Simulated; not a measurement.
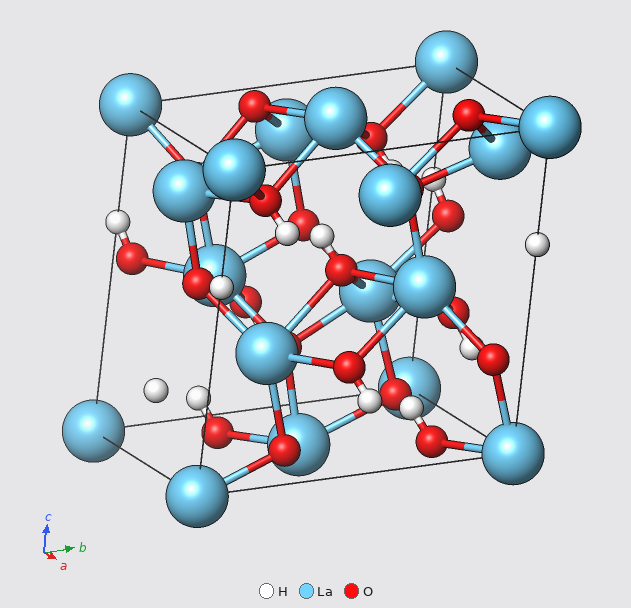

Shown here is a ball-and-stick view of the crystal, taken slightly off an axis. The simulation cell is drawn as a box.

The composition is LaHO2.

### Describe the environment of the H atoms.

Each H has one O.

### How do the bonded atoms link up through the crystal?

The bonds build a three-dimensional framework.

Provenance: a structure listed in the Materials Project, repeated into a supercell with a point defect put in. The cell was then strained or its atoms displaced on purpose. The atoms were relaxed in a fixed cell with DFT PBE+U, scalar-relativistic, plane waves, PAW.

The PBE+U relaxation behind this (32 atoms in its input) needed 3.2 min on 8 threads of Intel Xeon 6975P-C (Granite Rapids), with a peak memory of 3.1 GiB. The host was shared, and the program was a development build.
